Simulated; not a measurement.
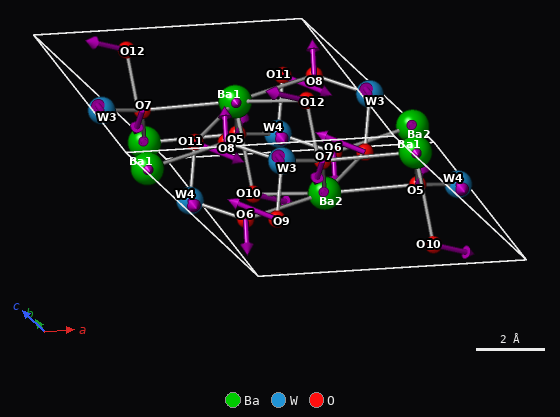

A relaxation of crystalline BaWO$_{4}$ (set up in C2/c) (coarse preliminary run). The starting structure is drawn; purple arrows show the displacements (the part carried along by the change of the cell is left out), magnified 20 times.

Style: ball-and-stick. Shown: the conventional cell (2 times the calculation's cell), from a free direction. Lengths and directions refer to the drawn axes.

Computed with DFT PBEsol, scalar-relativistic, plane waves, PAW. (plane-wave cutoff 420 eV; k-point mesh 4 × 4 × 6; occupations gaussian; smearing width 0.1 eV; no spin polarisation; cell and atoms relaxed; force threshold 0.05 eV/Å; at most 80 steps)

**Which element moves most?**

Oxygen: up to 0.080 Å, against 0.044 Å for tungsten.

**Describe the change and its energy.**

The largest moves relative to the cell, 0.080 Å, are those of O9, O10, O11 and O12. O11 goes along [2 −1 −3]. Largest moves by element: O 0.080 Å, W 0.044 Å, Ba 0.017 Å. The volume changes by −5.9 %, with a 8.123 → 7.927 Å (−2.4 %), b 12.732 → 12.569 Å (−1.3 %), c 5.708 → 5.602 Å (−1.9 %), β 134.6° → 134.9°. Among the contacts that change: Ba1–O5 2.803 → 2.720 Å, Ba1–O11 2.794 → 2.716 Å, Ba1–O10 2.802 → 2.762 Å, W3–O10 1.827 → 1.789 Å. Bond angles that change, for instance: Ba2–O10–W3 134.4° → 137.4°. The space group stays C2/c (No. 15). After 4 accepted moves (5 points after the start) the energy has fallen by 0.363 eV per cell of the calculation. Largest force component: 1.1 eV/Å at the start, 0.029 eV/Å at the end. Pressure: −8.06 GPa at the start and −0.20 GPa at the end. At 1 point the geometry stayed and the basis and grid were re-selected for the new cell (energy shift of 27.6 meV per cell of the calculation at most each time).

The PBEsol cell relaxation behind this (12 atoms in its input) needed 55 s of wall time on 4 threads of Arm Neoverse V1, with a peak memory of 0.86 GiB. Command: `dft run input.yaml --threads 4 --pin off --max-ram 12288MiB --backend cpu --events-out ev --progress --plain --runs-dir out`. The host was shared, and the program was a development build.
